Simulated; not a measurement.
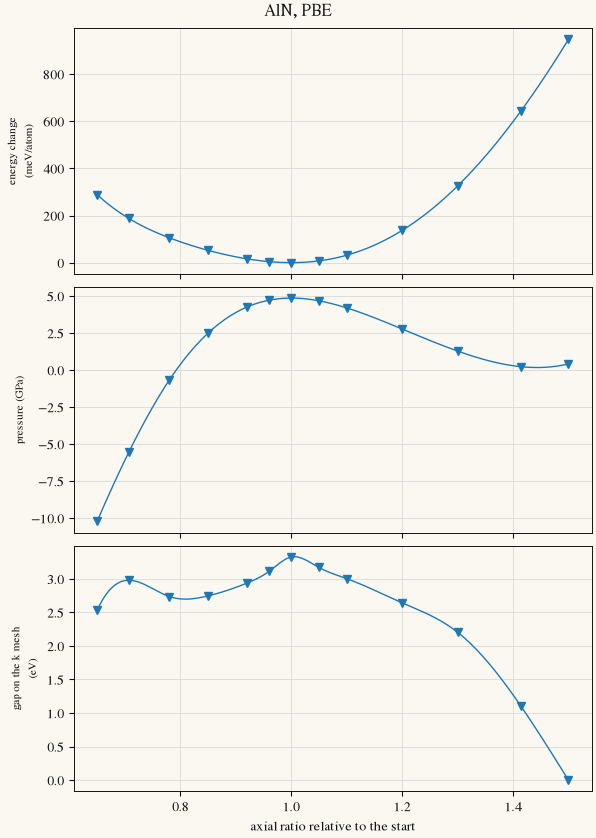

**Figure.** Energy change, pressure and gap on the k mesh against relative axial ratio for AlN, space group F-43m (No. 216).

The energy change is 289 meV/atom at relative axial ratio 0.650 and 947 meV/atom at 1.500; the lowest computed point is at relative axial ratio 1.000 (0 meV/atom), and no other minimum shows. The pressure goes from −10.2 GPa at relative axial ratio 0.650 to 0.4 GPa at 1.500, not monotonically, with a high of 4.9 GPa at 1.000, and changes sign near 0.80. The gap on the k mesh is zero at relative axial ratio 1.500 and open elsewhere, at most 3.326 eV at 1.000.

Method: deformation of a crystal at fixed volume, lengths along the axis scaled against those across it, fractional coordinates fixed, by plane-wave density functional theory with PAW datasets, free energies less that of the undisturbed cell, pressure positive in compression; scalar-relativistic. Level: PBE, no spin polarisation.

wave cutoff 420 eV; k mesh 10×10×10; occupations Gaussian; smearing width 0.05 eV; k shift (0, 0, 0) (mesh steps); start as given; path tetragonal; axis direction (0, 0, 1) (Cartesian unit vector).

The given structure:
```yaml
crystal:
  lattice:
    - [0.00000, 2.18399, 2.18399]
    - [2.18399, 0.00000, 2.18399]
    - [2.18399, 2.18399, 0.00000]
  atoms:
    - { symbol: Al, position: [0.00000, 0.00000, 0.00000] }
    - { symbol: N, position: [0.75000, 0.75000, 0.75000] }
```

Caveats: gap closes along the scan on a mesh chosen for the insulator; reference crystal is not relaxed.

Cost: 13 of the runs behind this (PBE single point; inputs of 2 atoms) took 0.55 to 1.3 s of wall time each (median 0.96 s), on one thread of Intel Xeon 6975P-C (Granite Rapids). Launch command: `dft run input.yaml --threads 1 --pin off --max-ram 2560MiB --backend cpu --events-out ev --progress --plain --runs-dir out`. The hosts were shared with other jobs. The program was a development build.
